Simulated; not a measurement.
System: BrF$_{3}$, space group Cmc2_1, 8 atoms in the cell, a database entry, rescaled.

```yaml
crystal:
  lattice:
    - [2.65726, 3.65217, 0.00000]
    - [2.65726, -3.65217, 0.00000]
    - [0.00000, 0.00000, -6.62341]
  atoms:
    - { symbol: F, position: [0.11770, 0.88230, 0.03200] }
    - { symbol: F, position: [0.88230, 0.11770, 0.53200] }
    - { symbol: F, position: [0.56420, 0.43580, 0.78320] }
    - { symbol: F, position: [0.43580, 0.56420, 0.28320] }
    - { symbol: F, position: [0.24120, 0.75880, 0.69480] }
    - { symbol: F, position: [0.75880, 0.24120, 0.19480] }
    - { symbol: Br, position: [0.34150, 0.65850, 0.92800] }
    - { symbol: Br, position: [0.65850, 0.34150, 0.42800] }
```

DFT with PBE, PAW plane waves, no spin polarisation, 6×6×4 k mesh.

What Bader charges does it give?

The Bader charges are Br +1.62 e and F from −0.58 to −0.49 e. Electrons move from Br to F, 3.2 e a cell.

The atoms aren't at rest in this cell (largest force 1.7 eV/Å), so the relaxed material can differ. The cell is at 8 GPa in this functional.

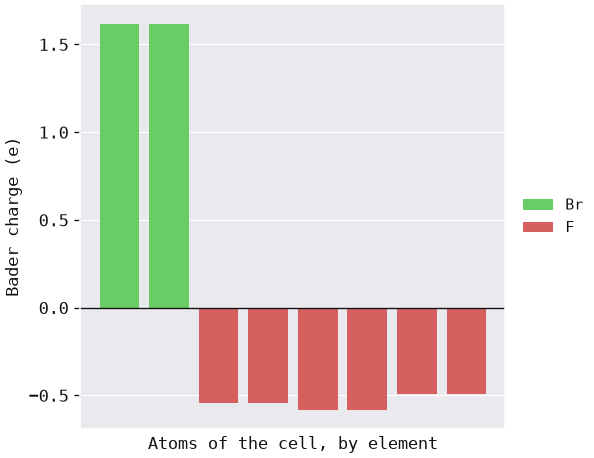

Bader charges of the atoms (positive: electrons lost).

Time and hardware: the run behind this (8 atoms in its input) took 71 s of wall time on one thread (processor not recorded). The program was a development build.
